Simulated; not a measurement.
System: substitution (removed Ga, added N) in InGa₃N₄.

Structure:
```
CELL_PARAMETERS angstrom
3.30350 0.00000 0.00000
-1.65180 2.86090 0.00000
0.00000 0.00000 10.83080
ATOMIC_POSITIONS crystal
In 0.00000 0.00000 0.99830
Ga 0.66667 0.33333 0.25920
Ga 0.66667 0.33333 0.73800
Ga 0.00000 0.00000 0.49850
N 0.66667 0.33333 0.07960
N 0.66667 0.33333 0.55610
N 0.00000 0.00000 0.31660
N 0.00000 0.00000 0.79550
```

Method: charge states of a point defect in a periodic supercell, each relaxed, energies over the elements' standard states with the Fermi level at the host's valence band top, point-charge and potential alignment terms added, no band filling term, levels over that top; plane waves with PAW datasets; energies extrapolated to zero smearing. Level: PBE, allowed.

host atoms in supercell 32; wave cutoff 420 eV; k mesh 3×3×2; occupations Gaussian; smearing width 0.01 eV; k shift (0, 0, 0.5) (mesh steps); start displacement 0 Å; defect kind substitution; removed element Ga; added element N; defect place (0.6667, 0.3333, 0.2592) (fraction of the host cell vector); host gap 0.593 eV; static dielectric xx yy zz (12.17, 12.17, 12.66).

Predict the formation energy of each charge state against the Fermi level.

Of the charges run, +1 is the lowest at every Fermi level in the gap, so no transition level between them lies inside it. Of the charges run, the lowest is +1 at the valence band top, +1 at mid-gap and +1 at the conduction band bottom, 0.59 eV higher. With the Fermi level at mid-gap the formation energy is 6.7 eV against the elements' standard states.

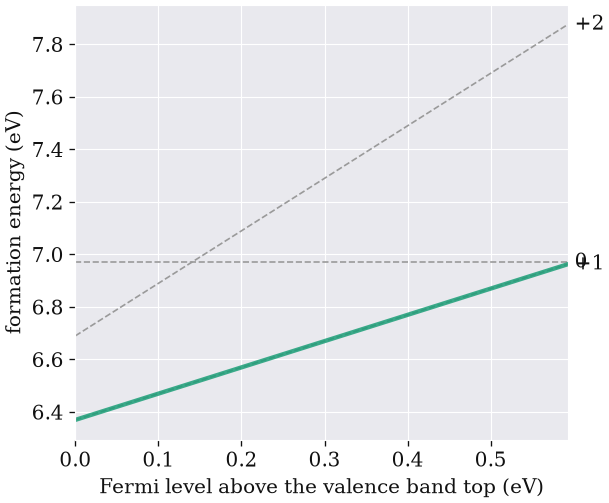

The thick line follows the lowest charge state; the axis spans the host's computed gap.

Limits of the calculation: the gap is small or closes, and spin-orbit coupling could change it; charged cell in a neutralising background; coarse k mesh; fractional moment from partly filled bands; narrow smearing for a metal; potential alignment in doubt; small supercell; symmetry that the supercell leaves at the site kept.

Wall times with 32 atoms in the input: PBE single point, 5.7 s; PBE relaxation (3 runs), 35 to 88 s each. They ran on 4 threads of Intel Xeon 6975P-C (Granite Rapids). Launch command: `dft run input.yaml --threads 4 --pin off --max-ram 10240MiB --backend cpu --events-out ev --progress --plain --runs-dir out`. This isn't a like-for-like benchmark. The machines were shared with other jobs. The program was a development build.
